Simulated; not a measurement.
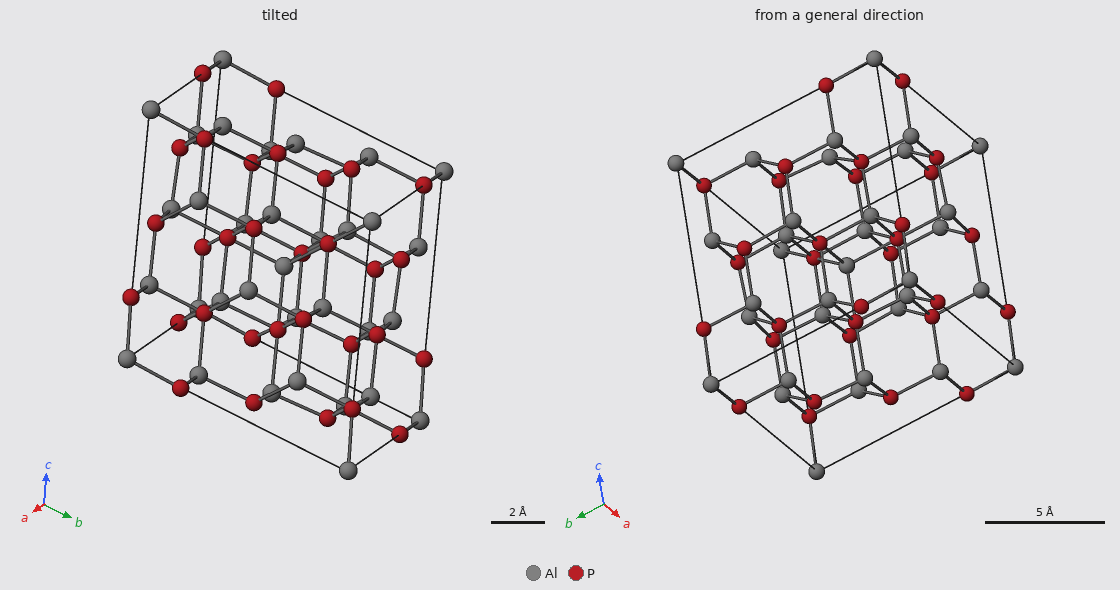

The image is a ball-and-stick drawing of a crystal, viewed slightly off an axis and from a general direction. The wireframe shows the supercell. The host is AlP, in a cell of 32 sites, and the cell is neutral.

Question: How does this supercell depart from the perfect host?

Answer: An interstitial aluminium atom. It is bonded to four P in a tetrahedral arrangement at about 2.4 Å.

Results below were computed with an electronic-structure code, DFT PBE, scalar-relativistic, plane waves, PAW; the settings were a 420 eV plane-wave basis, k-point mesh 2×2×2, Gaussian smearing of 0.01 eV, collinear spins.

Question: Is the defect spin-polarised?

Answer: Yes, a net moment of 0.5 μB per cell in this solution, though bands are partly filled on the k-mesh, so it needn't be a moment of the defect.

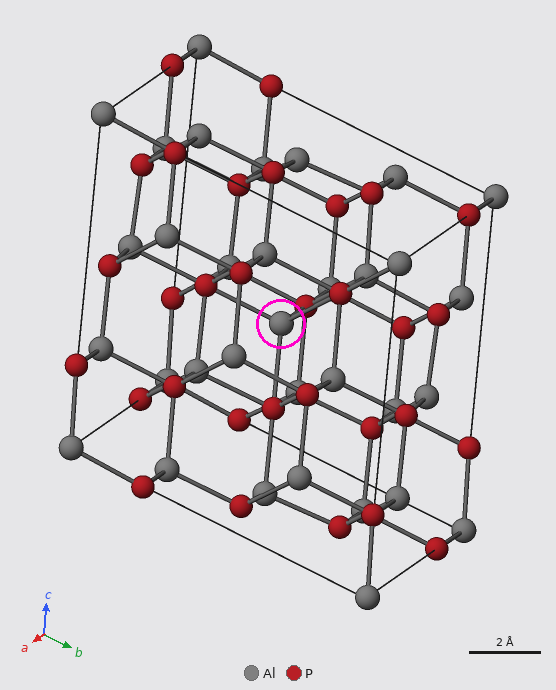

The same cell with a ring at the defect's site.

The atoms were relaxed in the host's cell with DFT PBE, scalar-relativistic, plane waves, PAW.

Run time: the PBE relaxation behind this (33 atoms in its input) needed 91 s of wall time on 4 threads of Intel Xeon Platinum 8259CL (Skylake/Cascade Lake), with a peak memory of 1.8 GiB. The machine was shared, and the program was a development build.
